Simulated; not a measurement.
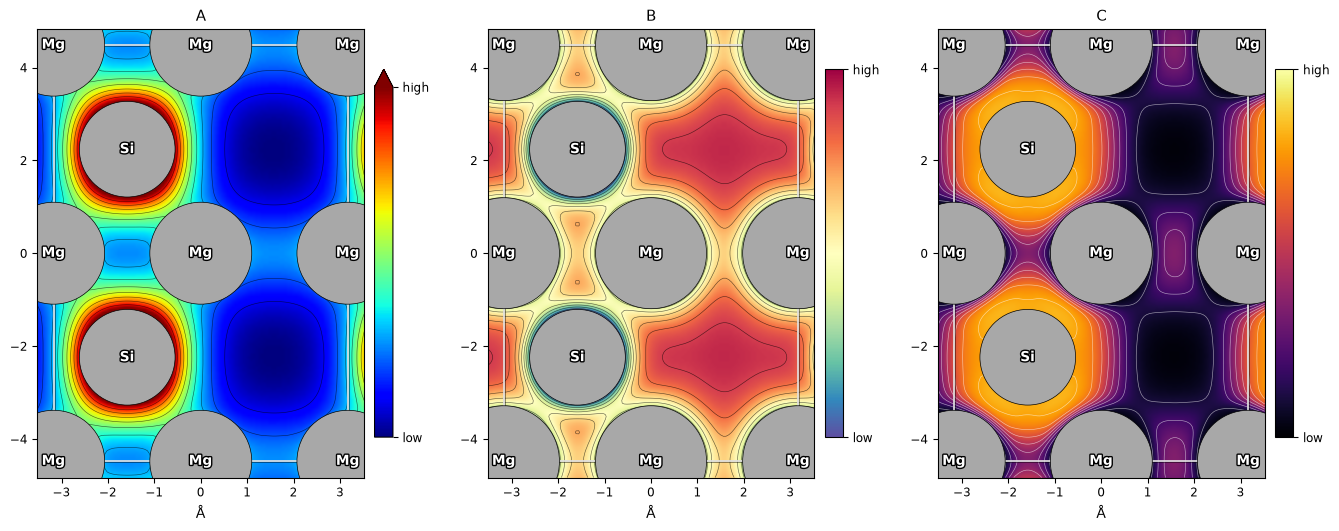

Mg2Si: 3 fields on the (110) plane of the conventional cell, with unlabelled colour scales. Grey discs cover the atomic cores.

Space group Fm-3m; a cell that goes back to a database of computed crystals (as listed there, or changed since), not necessarily the ambient phase; started from the database structure prototype, which need not be the ambient phase; computed pressure about −2 GPa in this cell.

All numbers below come from an electronic-structure code, DFT, LDA, plane waves, PAW.

```xyz
12
Lattice="6.3379 0.0000 0.0000 0.0000 6.3379 0.0000 0.0000 0.0000 6.3379" Properties=species:S:1:pos:R:3 pbc="T T T"
Mg    1.5845    1.5845    1.5845
Mg    4.7535    4.7535    1.5845
Mg    4.7535    1.5845    4.7535
Mg    1.5845    4.7535    4.7535
Mg    4.7535    1.5845    1.5845
Mg    1.5845    4.7535    1.5845
Mg    1.5845    1.5845    4.7535
Mg    4.7535    4.7535    4.7535
Si    0.0000    0.0000    0.0000
Si    3.1690    3.1690    0.0000
Si    3.1690    0.0000    3.1690
Si    0.0000    3.1690    3.1690
```

Q: Which field does each panel show? The fields are: electron localisation function, electrostatic potential energy of an electron and valence pseudo-density.

A: Panel A: valence pseudo-density. Panel B: electrostatic potential energy of an electron (low next to the atoms, rising into the space between them). Panel C: electron localisation function. From the grid: Mg–Si (2.74 Å): ρ is about 0.23 e/Å³ halfway; the ELF peaks at about 0.85 in the valence shell of Si, 1.1 Å from its nucleus, and is about 0.80 at the midpoint.

Cost: the LDA single point behind this (3 atoms in its input) needed 0.81 s of wall time on 2 threads of Intel Xeon Platinum 8488C (Sapphire Rapids), with a peak memory of 0.34 GiB. Command: `dft run input.yaml --threads 2 --pin off --max-ram 2211MiB --backend cpu --events-out ev --progress --plain --runs-dir out`. The host was shared, so the time is rough. The program was a development build.
